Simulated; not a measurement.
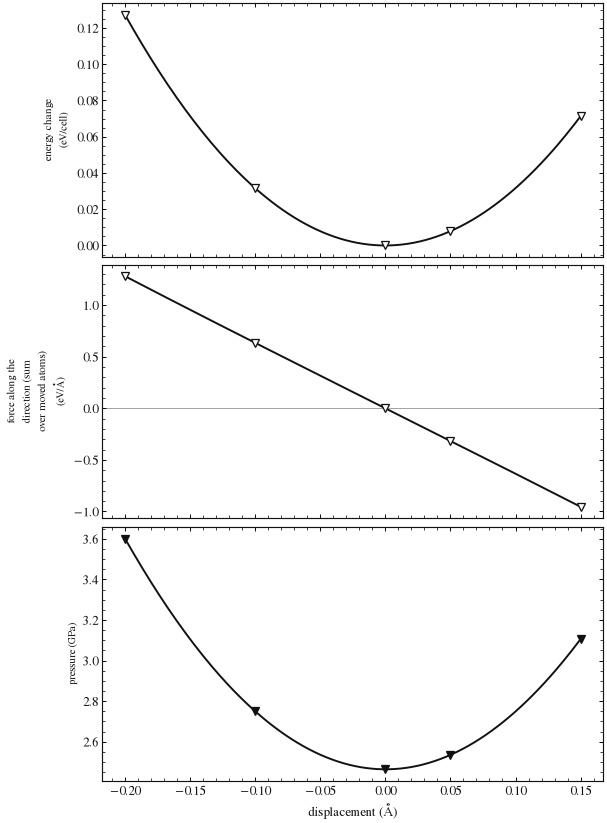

Computed with an electronic-structure code: all atoms of one element of a crystal moved along a line, all else fixed, by plane-wave density functional theory with PAW datasets, free energies less that of the undisturbed cell, pressure positive in compression; scalar-relativistic. Level: r2SCAN, no spin polarisation.

```csv
setting,value
wave cutoff,500 eV
k mesh,14×14×14
occupations,Gaussian
smearing width,0.15 eV
k shift,"(0, 0, 0) (mesh steps)"
start,as given
moved element,Te
direction,"(0, -0.7071, -0.7071) (Cartesian unit vector)"
```

Starting cell:
```yaml
crystal:
  lattice:
    - [0.00000, 3.04750, 3.04750]
    - [3.04750, 0.00000, 3.04750]
    - [3.04750, 3.04750, 0.00000]
  atoms:
    - { symbol: Y, position: [0.00000, 0.00000, 0.00000] }
    - { symbol: Te, position: [0.50000, 0.50000, 0.50000] }
```

Caption: Energy change, force along the direction (sum over moved atoms) and pressure against displacement for YTe, space group Fm-3m (No. 225).

The energy rises on both sides of the starting structure, which is therefore the lowest of these points. The energy change is 0.1272 eV/cell at displacement −0.20 Å and 0.0713 eV/cell at 0.15 Å; the lowest computed point is at displacement 0.00 Å (0.0000 eV/cell), and no other minimum shows. The force along the direction (sum over moved atoms) falls from 1.28 eV/Å at displacement −0.20 Å to −0.95 eV/Å at 0.15 Å, and changes sign near 0.00 Å. The pressure goes from 3.601 GPa at displacement −0.20 Å to 3.106 GPa at 0.15 Å, not monotonically, with a low of 2.464 GPa at 0.00 Å.

Note: reference crystal is not relaxed.

Run times: 5 of the runs behind this (r2SCAN single point; inputs of 2 atoms) needed 16 s to 3 min of wall time each (median 2.1 min), on one thread of Arm Neoverse V1 or Arm Neoverse V2. Launch command: `dft run input.yaml --threads 1 --pin off --max-ram 2560MiB --backend cpu --events-out ev --progress --plain --runs-dir out`. The hosts were shared, and the program was a development build.
